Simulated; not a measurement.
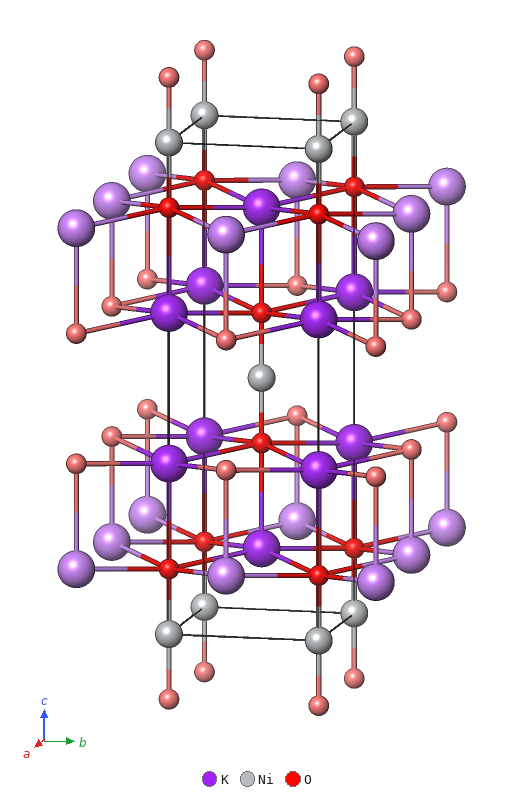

An orthographic ball-and-stick view of the structure, slightly off an axis. Lines trace the edges of the conventional unit cell. Bonds that leave the box are completed with the atoms at their other ends, in fainter colours.

What is the chemical formula?

K$_{2}$NiO$_{2}$. The cell holds 4 K, 2 Ni, 4 O, counting shared atoms by their share.

Give the crystal system and centring.

Body-centred tetragonal.

Which of the 230 space groups is it?

I4/mmm (No. 139), with K on 4e, Ni on 2a and O on 4e.

Describe the coordination of Ni.

Each Ni has two O in a linear arrangement.

Which atoms are bonded to O?

Each O has five K and one Ni in a distorted octahedral arrangement.

Describe the bonded network.

With all bonds counted the structure is a three-dimensional framework. Leaving out the bonds to K, what remains is separate NiO2 groups.

Starting structure: a structure as deposited in the Crystallography Open Database. The atoms were relaxed in a fixed cell with DFT PBE, scalar-relativistic, plane waves, PAW.

The PBE relaxation behind this (5 atoms in its input) needed 5 min of wall time on one thread (processor not recorded). The program was a development build.
